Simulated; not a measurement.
Geometry relaxation of Ti₄H (part 2 of 2)

Continued. System: Ti₄H (slab, 5 atoms in the cell). Method: DFT r2SCAN, scalar-relativistic, plane waves, PAW, no spin polarisation; cutoff 500 eV, 12×12×1 k-mesh, Gaussian smearing of 0.1 eV. The structure derives from an entry of the Crystallography Open Database. The input holds or restrains some coordinates. It belongs to a series of runs on one base structure; here: H put at a bridge Ti-Ti site.

Geometry of the input (Å; fractional positions):
```
2.9358  0.0000  0.0000
-1.4679  2.5425  0.0000
0.0000  0.0000  25.9543
Ti 0.6667  0.3333  0.3275
Ti 0.3333  0.6667  0.4168
Ti 0.6667  0.3333  0.5098
Ti 0.3333  0.6667  0.5928
H  -0.1667  -0.3333  0.6406
```

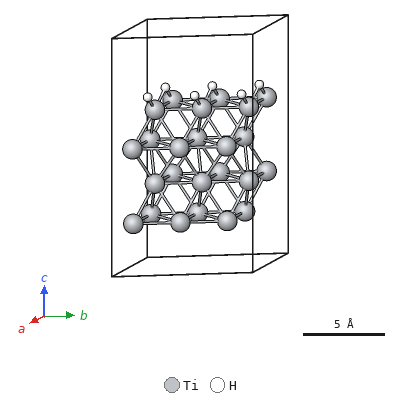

The geometry at step 2 of the log (ball-and-stick view of the 2 × 3 repeat of the cell, with the vacuum cut short, seen slightly off an axis).

**The program's output, continued**
```
relax step   3: F+E_penalty+E_count = -10032.39541962 eV  Δ(F+E_penalty+E_count) = -1.134e-1 eV  max|allowed force component| = 6.283e-1 eV/Å  Δτ_max = 0.1924 Å  (6 SCF iters, dr2 threshold 9.29e-6 eV, accepted)
efield: sawtooth ramp at fractional position 0.9641 (handed on by an earlier solve), width 0.0400; the density the first Hamiltonian is built on has a dipole p = 0.006 e·Å; the dipole correction subtracts the counter field D = 5.44e-3 V/Å, which shifts the + side's vacuum level by -0.14 eV against the − side's; the planar-averaged density in the ramp window peaks in size at 1.4e-6 e/Å³
preconditioner: auto → LDOS  [metal: Δε(μ)=0.012 eV  Ē_g=2.791 eV  σ=0.100 eV  W_gap=0.07  n_scr=16 (ndim 8)  ℏωp=11.0 eV  f_vac=0.561  D(μ)=6.63/eV (n_scr^D=38)  β→1.0]
SCF 4 converged in 6 iterations: F = -10032.565791 eV  dr2 = 1.90e-6
  Residual-converged pass: ⟨swp⟩=1.0  Hψ=1462  notcnv=0  max |occ|·‖R‖ = 7.1e-9 eV (tolerance 1.0e-8 eV)  dr2=1.90e-6  dr2_τ=3.95e-8  dr2_onsite=1.07e-7  max |Δocc| = 6.5e-11
relax step   4: F+E_penalty+E_count = -10032.56579106 eV  Δ(F+E_penalty+E_count) = -1.704e-1 eV  max|allowed force component| = 5.403e-1 eV/Å  Δτ_max = 0.1912 Å  (6 SCF iters, dr2 threshold 1.00e-4 eV, accepted)
efield: sawtooth ramp at fractional position 0.9641 (handed on by an earlier solve), width 0.0400; the density the first Hamiltonian is built on has a dipole p = 0.009 e·Å; the dipole correction subtracts the counter field D = 8.29e-3 V/Å, which shifts the + side's vacuum level by -0.22 eV against the − side's; the planar-averaged density in the ramp window peaks in size at 2.7e-6 e/Å³
preconditioner: auto → LDOS  [metal: Δε(μ)=0.007 eV  Ē_g=2.796 eV  σ=0.100 eV  W_gap=0.04  n_scr=16 (ndim 8)  ℏωp=11.0 eV  f_vac=0.563  D(μ)=7.12/eV (n_scr^D=62)  β→1.0]
SCF 5 converged in 6 iterations: F = -10032.609288 eV  dr2 = 1.12e-5
relax step   5: F+E_penalty+E_count = -10032.60928814 eV  Δ(F+E_penalty+E_count) = -4.350e-2 eV  max|allowed force component| = 5.146e-1 eV/Å  Δτ_max = 0.1948 Å  (6 SCF iters, dr2 threshold 1.00e-4 eV, accepted)
efield: sawtooth ramp at fractional position 0.9641 (handed on by an earlier solve), width 0.0400; the density the first Hamiltonian is built on has a dipole p = 0.012 e·Å; the dipole correction subtracts the counter field D = 1.10e-2 V/Å, which shifts the + side's vacuum level by -0.28 eV against the − side's; the planar-averaged density in the ramp window peaks in size at 2.9e-6 e/Å³
preconditioner: auto → LDOS  [metal: Δε(μ)=0.015 eV  Ē_g=2.796 eV  σ=0.100 eV  W_gap=0.09  n_scr=16 (ndim 8)  ℏωp=11.0 eV  f_vac=0.565  D(μ)=6.96/eV (n_scr^D=50)  β→1.0]
SCF 6 converged in 6 iterations: F = -10032.642030 eV  dr2 = 3.69e-5
relax step   6: F+E_penalty+E_count = -10032.64203019 eV  Δ(F+E_penalty+E_count) = -3.274e-2 eV  max|allowed force component| = 3.265e-2 eV/Å  Δτ_max = 0.1944 Å  (6 SCF iters, dr2 threshold 1.00e-4 eV, accepted)
efield: sawtooth ramp at fractional position 0.9641 (handed on by an earlier solve), width 0.0400; the density the first Hamiltonian is built on has a dipole p = 0.009 e·Å; the dipole correction subtracts the counter field D = 8.66e-3 V/Å, which shifts the + side's vacuum level by -0.22 eV against the − side's; the planar-averaged density in the ramp window peaks in size at 3.4e-6 e/Å³
preconditioner: auto → LDOS  [metal: Δε(μ)=0.010 eV  Ē_g=2.807 eV  σ=0.100 eV  W_gap=0.06  n_scr=16 (ndim 8)  ℏωp=11.0 eV  f_vac=0.564  D(μ)=6.56/eV (n_scr^D=26)  β→1.0]
SCF 7 converged in 5 iterations: F = -10032.642068 eV  dr2 = 1.38e-8
relax step   7: F+E_penalty+E_count = -10032.64206764 eV  Δ(F+E_penalty+E_count) = -3.744e-5 eV  max|allowed force component| = 3.449e-2 eV/Å  Δτ_max = 0.0000 Å  (5 SCF iters, accepted)
efield: sawtooth ramp at fractional position 0.9641 (handed on by an earlier solve), width 0.0400; the density the first Hamiltonian is built on has a dipole p = 0.009 e·Å; the dipole correction subtracts the counter field D = 8.50e-3 V/Å, which shifts the + side's vacuum level by -0.22 eV against the − side's; the planar-averaged density in the ramp window peaks in size at 3.2e-6 e/Å³
preconditioner: auto → LDOS  [metal: Δε(μ)=0.017 eV  Ē_g=2.802 eV  σ=0.100 eV  W_gap=0.09  n_scr=16 (ndim 8)  ℏωp=11.0 eV  f_vac=0.564  D(μ)=6.44/eV (n_scr^D=20)  β→1.0]
SCF 8 converged in 8 iterations: F = -10032.644052 eV  dr2 = 4.09e-8
relax step   8: F+E_penalty+E_count = -10032.64405219 eV  Δ(F+E_penalty+E_count) = -1.985e-3 eV  max|allowed force component| = 1.792e-2 eV/Å  Δτ_max = 0.0497 Å  (8 SCF iters, accepted)
efield: sawtooth ramp at fractional position 0.9641 (handed on by an earlier solve), width 0.0400; the density the first Hamiltonian is built on has a dipole p = 0.009 e·Å; the dipole correction subtracts the counter field D = 8.36e-3 V/Å, which shifts the + side's vacuum level by -0.22 eV against the − side's; the planar-averaged density in the ramp window peaks in size at 3.2e-6 e/Å³
preconditioner: auto → LDOS  [metal: Δε(μ)=0.020 eV  Ē_g=2.801 eV  σ=0.100 eV  W_gap=0.11  n_scr=16 (ndim 8)  ℏωp=11.0 eV  f_vac=0.564  D(μ)=6.44/eV (n_scr^D=20)  β→1.0]
SCF 9 converged in 8 iterations: F = -10032.644449 eV  dr2 = 2.29e-8
relax step   9: F+E_penalty+E_count = -10032.64444938 eV  Δ(F+E_penalty+E_count) = -3.972e-4 eV  max|allowed force component| = 1.923e-3 eV/Å  Δτ_max = 0.0356 Å  (8 SCF iters, accepted)
iter 1 solved again at ethr=4.65e-11 eV; its pass at ethr=3.10e-3 eV (dr2=2.28e-8 eV) is discarded
SCF iter   1: F=—  HF=-10032.644449 eV  |F-HF|=—  |Δ(HF+E_count)|=         —  Δρ=1.59e-6  dr2=2.29e-8  dr2_τ=1.30e-10  ethr=4.65e-11  p=0.009 e·Å  D=8.38e-3 V/Å  ΔV_dip=-0.22 eV  dr2_dipole=4.81e-10  V_vac-E_F(+/−)=4.35/4.57 eV  ⟨swp⟩=1.0  Hψ=6550  notcnv=0
efield: sawtooth ramp at fractional position 0.9641 (kept from the solve that this one continues, or follows in the run), width 0.0400; the density the first Hamiltonian is built on has a dipole p = 0.009 e·Å; the dipole correction subtracts the counter field D = 8.38e-3 V/Å, which shifts the + side's vacuum level by -0.22 eV against the − side's; the planar-averaged density in the ramp window peaks in size at 3.2e-6 e/Å³
preconditioner: auto → LDOS  [metal: Δε(μ)=0.026 eV  Ē_g=2.804 eV  σ=0.100 eV  W_gap=0.15  n_scr=16 (ndim 8)  ℏωp=11.0 eV  f_vac=0.564  D(μ)=6.47/eV (n_scr^D=20)  β→1.0]
SCF iter   2: F=-10032.644449 eV  HF=-10032.644449 eV  |F-HF|=1.59e-8  |Δ(HF+E_count)|=   3.28e-9  Δρ=1.27e-6  dr2=1.64e-8  dr2_τ=2.23e-10  ethr=4.65e-11  p=0.009 e·Å  D=8.37e-3 V/Å  ΔV_dip=-0.22 eV  dr2_dipole=3.65e-9  V_vac-E_F(+/−)=4.35/4.57 eV  ⟨swp⟩=9.6  Hψ=7838  notcnv=0
SCF 10 converged in 2 iterations: F = -10032.644449 eV  dr2 = 1.64e-8
WARN: The output density's exchange-correlation potential varies sharply where the density is thin. Do not read a vacuum level from v_tot or v_xc, or from such a field of the output density. On a cell that repeats whose density bears no net charge and no dipole along the vacuum's axis use v_es (v_loc + v_h of the components); under efield.dipole_correction with no amplitude use v_es + v_field, which holds any external_charges[].barrier, or the levels of the report's work_function block, which leave it out; under a non-zero efield.amplitude the vacuum is tilted and has no level; on a cell that repeats and bears such a dipole with no correction it is tilted too, and efield.dipole_correction with no amplitude gives each side of its ramp a level where efield: is served; in a cell that repeats whose density bears a net charge (total_charge, or a fill off its count) it is curved and has none; of a slab under crystal.periodic whose density bears no net charge use v_es, which has a level on each side, short of where the two are joined; of another it falls or rises all the way out and has none; of a slab beside external_charges read slab_vacuum_level instead, which it has where they leave it neutral. The grid or the basis barely resolves most such structure, and the values can differ between equally converged runs; as a rule a tighter scf.convergence.dr2_threshold does not remove it. Where the density itself ripples (under the LDA too) a higher basis.ecutwfc lessens it. The files hold the spikes' plane waves up to the density's cutoff. Files: v_tot_of_output_density and the like, and their columns of v_z.tsv (output.write_potential); v_xc_of_output_density and the like, and their columns of v_comp_z.tsv (output.write_potential_components). Measured: with its Gaussian average of σ = 0.25 Å subtracted twice, the exchange-correlation potential is over 0.1 eV at 3993 of the grid points where the equally averaged density (valence and model cores) is under 1e-3 e/Å³, and 0.690 eV at the most among them, at an averaged density of 4.3e-9 e/Å³. The input density's (outcome.potential() and, of a run that writes arrays, v_tot and v_xc) is over 0.1 eV, so measured, at 165 points of its own thin density, 0.293 eV at the most. See output.write_potential in the manual, Limitations
SCF converged after 2 iterations
Free energy (F): -10032.644449 eV
Harris-Foulkes:  -10032.644449 eV  (|F-HF|=1.59e-8)
Internal energy: -10032.612109 eV  (E = F + TS)
E sigma→0 (E₀):  -10032.628279 eV
Entropy (-TS):   -0.032341 eV (-6.468 meV/atom)
Fermi energy:    2.148660 eV
Dipole field:    D = 0.008454 V/Å  (p = 0.009051 e·Å, saw-weighted, corrected)
Work function:   Φ+ = 4.3470 eV   Φ− = 4.5664 eV
Levels:          The Fermi level and band energies are counted from a zero that moves with the ramp; work functions are not
--- Per-component energies (eV) ---
  E_band       = -1230.674090
  E_kinetic    = 1099.978002
  E_local      = -55151.707818  (includes V_loc(G=0)·N_el)
  E_nonlocal   = 30.721913
  E_hartree    = 27007.243643
  E_xc         = -378.737237
  E_vxc        = -541.224590  (∫ρ·V_xc dr)
  E_paw        = -4226.939059  (= ΣΔE_a)
  E_vpaw       = -720.282880  (= ΣTr[D̂ρ^β])
  E_aug_tail   = -0.000062  (compensation charges beyond the density's cutoff)
  E_vtau       = 37.174821  (kinetic-family band-sum trace: ∫τ·v_τ [+ j·A + Jᵃ·Aᵃ] dr)
  E_efield     = 0.000038  (sawtooth field / dipole correction)
  E_vefield    = 0.193636  (∫n·V_field dr)
  E_ewald      = 21587.842300
  E_core_change = -1.013829  (= ΣΔE_core)
  E_smearing   = -0.032341  (= −TS)
  E_closure    = 0.000000  (closes the sum)
  Σ components = -10032.644449   (vs F -10032.644449, Δ=0.00e0)
--- Forces (eV/Å), atoms counted from 1 ---
  atom   1  Ti    -0.00000000     0.00015350     0.62169599
  atom   2  Ti    -0.00000000     0.00087112    -0.61918987
  atom   3  Ti    -0.00000000     0.00039750    -0.00031162
  atom   4  Ti     0.00000000    -0.00139289    -0.00203304
  atom   5  H      0.00000000    -0.00001204    -0.00018644
  max |Σ_I F_I| component: 2.50e-5 eV/Å
--- Band table (eV; the first three rows and the last of 43) ---
  k-point 0: bands = ["-57.3054", "-57.2483", "-57.0562", "-56.9996", "-32.7659", "-32.6311", "-32.2751", "-32.1400", "-32.1400", "-32.1214", "-32.1214", "-32.0313", "-31.9626", "-31.9624", "-31.9245", "-31.9244", "-5.0912", "-3.8121", "-2.4778", "-1.1172", "0.6801", "1.9413", "2.3117", "2.5509", "2.8390", "2.8390", "2.9420", "2.9427", "2.9431", "3.0317"]
  k-point 1: bands = ["-57.2999", "-57.2429", "-57.0510", "-56.9957", "-32.7561", "-32.6237", "-32.2850", "-32.1756", "-32.1497", "-32.1484", "-32.1294", "-32.0334", "-31.9870", "-31.9704", "-31.9541", "-31.9301", "-4.9229", "-3.6256", "-2.3077", "-0.9485", "0.6952", "1.8435", "2.1780", "2.5062", "2.6170", "2.7592", "2.9286", "2.9567", "3.0549", "3.1005"]
  k-point 2: bands = ["-57.2846", "-57.2281", "-57.0366", "-56.9852", "-32.7301", "-32.6035", "-32.3332", "-32.2681", "-32.2036", "-32.1713", "-32.1513", "-32.0878", "-32.0295", "-32.0143", "-31.9917", "-31.9459", "-4.4549", "-3.0948", "-1.8408", "-0.5011", "0.6978", "1.5222", "1.8906", "2.1666", "2.4004", "2.5129", "2.8413", "3.0588", "3.2226", "3.3386"]
  k-point 42: bands = ["-57.2214", "-57.1673", "-56.9746", "-56.9451", "-32.6491", "-32.5737", "-32.5484", "-32.5147", "-32.4135", "-32.3599", "-32.2846", "-32.2743", "-32.1987", "-32.1246", "-32.0938", "-32.0539", "-2.5543", "-0.2207", "0.0975", "0.3854", "0.8739", "1.0197", "1.2273", "1.4448", "1.7971", "2.1758", "2.3127", "2.6439", "2.8893", "3.4182"]
--- Relaxed structure (9 steps of the walk, 9 accepted, 0 SCFs on fresh bases) ---
  F+E_penalty+E_count = -10032.64444938 eV   max|allowed force component| = 1.923e-3 eV/Å
  atoms:
    - { symbol: Ti, position: [0.6666666666499999, 0.3333333332999999, 0.32749885319999994] }
    - { symbol: Ti, position: [0.3333333333499999, 0.6666666666999999, 0.41681343319999997] }
    - { symbol: Ti, position: [0.6669419311761314, 0.3338838623522631, 0.5102539972953215] }
    - { symbol: Ti, position: [0.3337574174138287, 0.6675148348276574, 0.595574386258967] }
    - { symbol: H, position: [0.00042035035441131366, 0.000840700708822638, 0.6346490195284241] }
```

**Trajectory as extended XYZ (Å, eV, eV/Å), 9 frames, from step=1 to step=9**
```
5
Lattice="2.9358 0.0000 0.0000 -1.4679 2.5425 0.0000 0.0000 0.0000 25.9543" Properties=species:S:1:pos:R:3:forces:R:3 step=1 energy=-10032.23846
Ti    1.4679    0.8475    8.5000    0.0000   0.0035   0.6134
Ti    0.0000    1.6950   10.8181    0.0000   0.0156  -0.6164
Ti    1.4679    0.8475   13.2318    0.0000  -0.1160  -0.4144
Ti    0.0000    1.6950   15.3864    0.0000   0.0258   0.7613
H     0.0000   -0.8475   16.6264    0.0000   0.0710  -0.3427
5
Lattice="2.9358 0.0000 0.0000 -1.4679 2.5425 0.0000 0.0000 0.0000 25.9543" Properties=species:S:1:pos:R:3:forces:R:3 step=2 energy=-10032.28198
Ti    1.4679    0.8475    8.5000    0.0000  -0.0075   0.5887
Ti    0.0000    1.6950   10.8181    0.0000   0.0199  -0.5633
Ti    1.4679    0.7869   13.2265    0.0000  -0.0587   0.2070
Ti    0.0000    1.6948   15.4996    0.0000  -0.2180  -0.3856
H     0.0000   -0.7398   16.6191    0.0000   0.2641   0.1530
5
Lattice="2.9358 0.0000 0.0000 -1.4679 2.5425 0.0000 0.0000 0.0000 25.9543" Properties=species:S:1:pos:R:3:forces:R:3 step=3 energy=-10032.39542
Ti    1.4679    0.8475    8.5000    0.0000  -0.0121   0.5976
Ti    0.0000    1.6950   10.8181    0.0000  -0.0408  -0.5762
Ti    1.4679    0.7323   13.2305    0.0000   0.0452   0.2953
Ti    0.0000    1.6328   15.5097    0.0000  -0.6198  -0.4668
H     0.0000   -0.5488   16.5960    0.0000   0.6283   0.1501
5
Lattice="2.9358 0.0000 0.0000 -1.4679 2.5425 0.0000 0.0000 0.0000 25.9543" Properties=species:S:1:pos:R:3:forces:R:3 step=4 energy=-10032.56579
Ti    1.4679    0.8475    8.5000    0.0000  -0.0199   0.6126
Ti    0.0000    1.6950   10.8181    0.0000  -0.0757  -0.5697
Ti    1.4679    0.6889   13.2490    0.0000   0.0371   0.2709
Ti    0.0000    1.5325   15.5222    0.0000  -0.4805  -0.3879
H     0.0000   -0.3640   16.5470    0.0000   0.5403   0.0738
5
Lattice="2.9358 0.0000 0.0000 -1.4679 2.5425 0.0000 0.0000 0.0000 25.9543" Properties=species:S:1:pos:R:3:forces:R:3 step=5 energy=-10032.60929
Ti    1.4679    0.8475    8.5000    0.0000  -0.0218   0.6419
Ti    0.0000    1.6950   10.8181    0.0000  -0.0810  -0.5543
Ti    1.4679    0.6794   13.2798    0.0000  -0.0536  -0.0250
Ti    0.0000    1.4328   15.5030    0.0000   0.5146  -0.2195
H     0.0000   -0.1799   16.4836    0.0000  -0.3570   0.1557
5
Lattice="2.9358 0.0000 0.0000 -1.4679 2.5425 0.0000 0.0000 0.0000 25.9543" Properties=species:S:1:pos:R:3:forces:R:3 step=6 energy=-10032.64203
Ti    1.4679    0.8475    8.5000    0.0000  -0.0101   0.6176
Ti    0.0000    1.6950   10.8181    0.0000  -0.0394  -0.6630
Ti    1.4679    0.7698   13.2280    0.0000   0.0327   0.0227
Ti    0.0000    1.6165   15.4393    0.0000   0.0288   0.0083
H     0.0000   -0.0736   16.4489    0.0000  -0.0184   0.0185
5
Lattice="2.9358 0.0000 0.0000 -1.4679 2.5425 0.0000 0.0000 0.0000 25.9543" Properties=species:S:1:pos:R:3:forces:R:3 step=7 energy=-10032.64207
Ti    1.4679    0.8475    8.5000    0.0000  -0.0101   0.6167
Ti    0.0000    1.6950   10.8181    0.0000  -0.0395  -0.6627
Ti    1.4679    0.7698   13.2280    0.0000   0.0345   0.0224
Ti    0.0000    1.6165   15.4393    0.0000   0.0333   0.0052
H     0.0000   -0.0736   16.4489    0.0000  -0.0181   0.0185
5
Lattice="2.9358 0.0000 0.0000 -1.4679 2.5425 0.0000 0.0000 0.0000 25.9543" Properties=species:S:1:pos:R:3:forces:R:3 step=8 energy=-10032.64405
Ti    1.4679    0.8475    8.5000    0.0000  -0.0036   0.6176
Ti    0.0000    1.6950   10.8181    0.0000  -0.0150  -0.6441
Ti    1.4679    0.8192   13.2332    0.0000   0.0103   0.0179
Ti    0.0000    1.6647   15.4468    0.0000   0.0045   0.0025
H     0.0000   -0.0313   16.4595    0.0000   0.0038   0.0061
5
Lattice="2.9358 0.0000 0.0000 -1.4679 2.5425 0.0000 0.0000 0.0000 25.9543" Properties=species:S:1:pos:R:3:forces:R:3 step=9 energy=-10032.64445
Ti    1.4679    0.8475    8.5000    0.0000   0.0002   0.6217
Ti    0.0000    1.6950   10.8181    0.0000   0.0009  -0.6192
Ti    1.4679    0.8489   13.2433    0.0000   0.0004  -0.0003
Ti    0.0000    1.6971   15.4577    0.0000  -0.0014  -0.0019
H     0.0000    0.0021   16.4719    0.0000   0.0000  -0.0002
```

**Summary**

- outcome: converged under the restraints of the input
- electrons treated: 49
- free energy: −10032.6444 eV
- work function, top face: 4.35 eV
- work function, bottom face: 4.57 eV
- Fermi energy: 2.149 eV
- gap on the k-point mesh: none (metallic)
- final volume: 193.73 Å³
- work function (upper face): 4.35 eV
- largest force (length of the vector) at the end, held atoms and coordinates included: 0.622 eV/Å
- hardware: 1 thread of Intel Xeon @ 2.50GHz (Skylake/Cascade Lake), 64 GiB of memory available, shared host
- wall time: 8.2 min
- peak memory: 1.1 GiB

**Remarks**

Warnings of the run: the exchange-correlation potential is rough where the density is thin.
